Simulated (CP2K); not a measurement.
# Energy of InP along an even scaling of the cell

System: InP (2 atoms in the cell).
Method: Kohn-Sham DFT of a periodic cell, r2SCAN, GTH-SCAN with UZH-TZVP basis, no spin polarisation (CP2K 2026.2).

The 6 runs differ only in the geometry, by an even scaling of the cell at fixed fractional positions. The structure derives from an entry of the Crystallography Open Database.

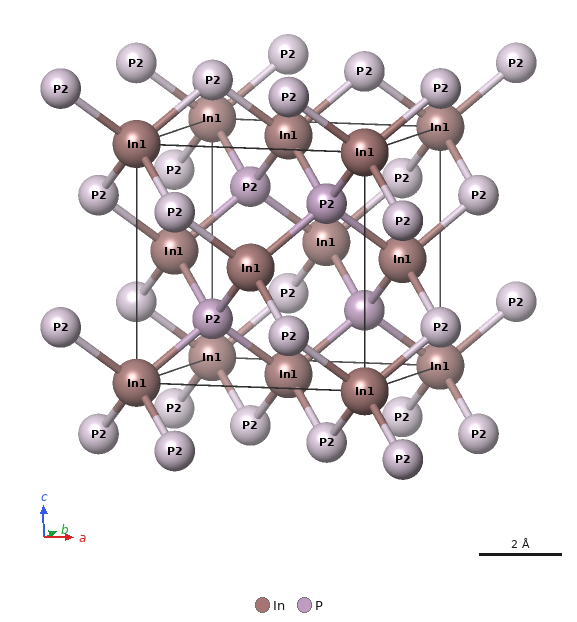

Figure 1. The structure of run 4 (ball-and-stick view of the cell 4 times as large as that of the calculation, set on its symmetry axes, seen slightly off an axis; neighbours outside the cell are drawn fainter; atoms are numbered from 1 in the order of the input). An atom can appear more than once, as a periodic image.

### Input of run 4
```
&GLOBAL
  PROJECT inp_eos
  RUN_TYPE ENERGY_FORCE
  PRINT_LEVEL LOW
&END GLOBAL
&FORCE_EVAL
  METHOD QS
  STRESS_TENSOR ANALYTICAL
  &DFT
    BASIS_SET_FILE_NAME BASIS_MOLOPT_UZH
    POTENTIAL_FILE_NAME POTENTIAL_UZH
    WFN_RESTART_FILE_NAME previous-RESTART.kp
    &MGRID
      CUTOFF 675
      REL_CUTOFF 60
      NGRIDS 5
    &END MGRID
    &QS
      METHOD GPW
      EPS_DEFAULT 1.0E-9
    &END QS
    &KPOINTS
      SCHEME MONKHORST-PACK 8 8 8
      GAMMA_CENTERED T
      SYMMETRY T
      SYMMETRY_BACKEND SPGLIB
    &END KPOINTS
    &SCF
      SCF_GUESS RESTART
      EPS_SCF 1.0E-6
      MAX_SCF 100
      ADDED_MOS 10
      CHOLESKY OFF
      EPS_EIGVAL 1.0E-7
      &DIAGONALIZATION ON
        ALGORITHM STANDARD
      &END DIAGONALIZATION
      &MIXING ON
        METHOD BROYDEN_MIXING
        ALPHA 0.4
        BETA 1.5
        NBUFFER 8
      &END MIXING
      &SMEAR ON
        METHOD FERMI_DIRAC
        ELECTRONIC_TEMPERATURE 580.23
      &END SMEAR
    &END SCF
    &XC
      &XC_FUNCTIONAL
        &MGGA_X_R2SCAN
        &END MGGA_X_R2SCAN
        &MGGA_C_R2SCAN
        &END MGGA_C_R2SCAN
      &END XC_FUNCTIONAL
    &END XC
    &PRINT
      &KPOINTS ON
      &END KPOINTS
      &MULLIKEN ON
      &END MULLIKEN
      &MO ON
        ENERGIES T
        OCCUPATION_NUMBERS T
        &EACH
          QS_SCF 0
        &END EACH
        ADD_LAST NUMERIC
      &END MO
    &END PRINT
  &END DFT
  &SUBSYS
    &CELL
      A 4.1717996897 0.0000000000 0.0000000000
      B 2.0858998449 3.6128845108 0.0000000000
      C 2.0858998449 1.2042948369 3.4062601830
      PERIODIC XYZ
    &END CELL
    &COORD
      SCALED
      In  0.0000000000 0.0000000000 0.0000000000
      P   0.7500000000 0.7500000000 0.7500000000
    &END COORD
    &KIND In
      BASIS_SET TZVP-MOLOPT-SCAN-GTH-q13
      POTENTIAL GTH-SCAN-q13
    &END KIND
    &KIND P
      BASIS_SET TZVP-MOLOPT-SCAN-GTH-q5
      POTENTIAL GTH-SCAN-q5
    &END KIND
    &PRINT
      &ATOMIC_COORDINATES ON
      &END ATOMIC_COORDINATES
      &CELL ON
      &END CELL
      &SYMMETRY ON
      &END SYMMETRY
    &END PRINT
  &END SUBSYS
  &PRINT
    &FORCES ON
    &END FORCES
    &STRESS_TENSOR ON
    &END STRESS_TENSOR
  &END PRINT
&END FORCE_EVAL
```

Command:
```bash
OMP_NUM_THREADS=1 cp2k.psmp -i inp_eos.inp -o inp_eos.out
```

Lattice vectors (Å) and fractional positions of run 4:
```
   4.171800    0.000000    0.000000
   2.085900    3.612885    0.000000
   2.085900    1.204295    3.406260
In  0.000000  0.000000  0.000000
P   0.750000  0.750000  0.750000
```

Run 2 differs from it as follows:
```diff
-      A 4.1717996897 0.0000000000 0.0000000000
-      B 2.0858998449 3.6128845108 0.0000000000
-      C 2.0858998449 1.2042948369 3.4062601830
+      A 4.0883412102 0.0000000000 0.0000000000
+      B 2.0441706051 3.5406073474 0.0000000000
+      C 2.0441706051 1.1802024491 3.3381166198
```

### Results, with one run withheld

```csv
run,volume per atom (Å³),"free energy per atom, from the lowest run given (meV)",pressure (GPa),gap on the mesh (eV)
1,23.657,44.62,7.25,1.44
2,24.160,?,?,?
3,24.663,11.03,3.36,1.20
4,25.670,0.00,0.27,0.97
5,26.173,1.25,−1.04,0.86
6,26.677,6.39,−2.21,0.75
```

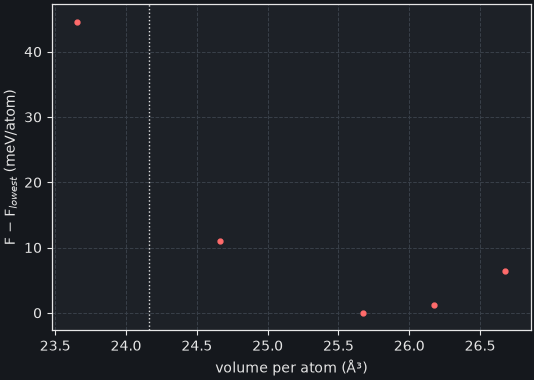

Figure 2. Free energy per atom of the runs given; the dotted line marks run 2.

What should run 2 give?

A cubic polynomial in V^(−2/3) (the Birch–Murnaghan form), fitted to the 5 runs given, misses them by at most 0.02 meV per atom. With x = V^(−2/3) − 0.11595 Å⁻², it reads F = 1.552 + 2520.6 x + 9.7596e+05 x² + 6.6427e+06 x³ (meV per atom). At run 2 it gives 24.64 meV per atom, and the run itself gives 25.05. The slope of the fit gives a pressure −dF/dV of 5.31 GPa there, and the run prints 5.25 GPa. The two needn't agree exactly: the fit is approximate, and the printed stress carries an error of its own. The fit has its minimum at 25.763 Å³ per atom, where V d²F/dV² gives 69 GPa: the bulk modulus at this level, since symmetry fixes the shape and the positions. The gap on the mesh goes, without turning, from 1.44 eV in run 1 to 0.75 eV in run 6; run 2 has 1.32 eV. These are gaps of this functional on this mesh, which can miss the band edges; they aren't the measured gap.

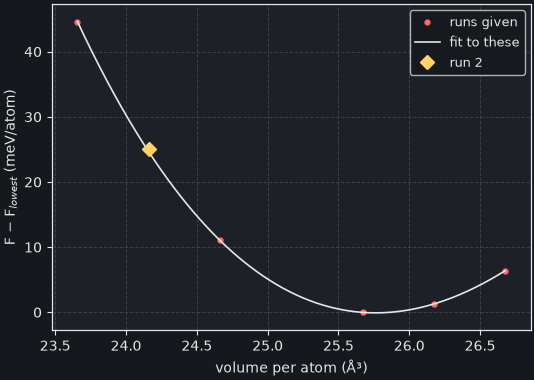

Figure 3. The fit and the withheld run.

### Some lines of the output (run 2)
```
[...]
  Total energy:                                               -62.51091091749659
  Total energy (extrapolated to T->0):                        -62.51091091715951
 MO| E(Fermi):            0.211453 a.u.          5.753920 eV
 MO| Band gap:            0.157670 a.u.          4.290431 eV
 MO| Band gap:            0.174264 a.u.          4.741965 eV
 MO| Band gap:            0.165382 a.u.          4.500275 eV
 MO| Band gap:            0.176491 a.u.          4.802568 eV
 MO| Band gap:            0.178755 a.u.          4.864158 eV
 MO| Band gap:            0.177227 a.u.          4.822590 eV
 MO| Band gap:            0.179845 a.u.          4.893840 eV
 MO| Band gap:            0.204627 a.u.          5.568183 eV
 MO| Band gap:            0.224165 a.u.          6.099850 eV
 MO| Band gap:            0.224658 a.u.          6.113268 eV
 MO| Band gap:            0.196088 a.u.          5.335839 eV
```

Time and hardware: 6 timed runs behind this (r2SCAN single point; inputs of 2 atoms) took 84 s to 1.7 min of wall time each (median 91 s), on one thread of Arm Neoverse V2. The hosts were shared with other jobs.
